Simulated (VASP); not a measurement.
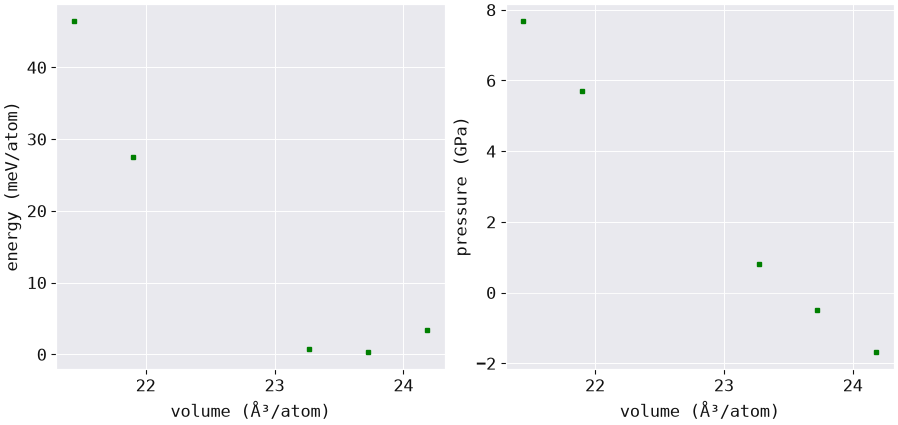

The plot gives the computed energy and pressure against volume for AlAs, space group P6_3mc (No. 186).

Cell as given: a = 4.002 Å, b = 4.002 Å, c = 6.578 Å, α = 90.00°, β = 90.00°, γ = 120.00°; 4 atoms.

Method: plane-wave DFT, no spin polarisation; energies at scaled volumes of the given cell, shape and fractions fixed, counted from the fit's minimum, third-order Birch-Murnaghan fit (VASP 6.6.1). Level: PBE.

```csv
setting,value
k mesh,8×8×4
occupations,Fermi–Dirac
smearing width,0.05 eV
potentials,"VASP PAW PBE potentials, recommended"
wave cutoff,520 eV
```

The points at volume 22.36 Å³/atom and 22.81 Å³/atom are left out of the plot. What values does the calculation give there?

| volume (Å³/atom) | energy (meV/atom) | pressure (GPa) |
| --- | --- | --- |
| 22.36 | 13.85 | 3.90 |
| 22.81 | 5.08 | 2.28 |

Keep in mind: the atomic fractions, and in a volume scan the shape, are frozen while scaling, which makes layered, chain and framework solids too stiff.

Wall-clock times with 4 atoms in the input: PBE equation of state (7 runs), 19 s to 2.5 min each; PBE single point, 23 s. They ran on one MPI rank of AMD EPYC 9R45 (Zen 5). Launch command: `mpirun -np 1 vasp_std > vasp.out`. Each time covers all that its run computed. The hosts were shared, so the times are rough.
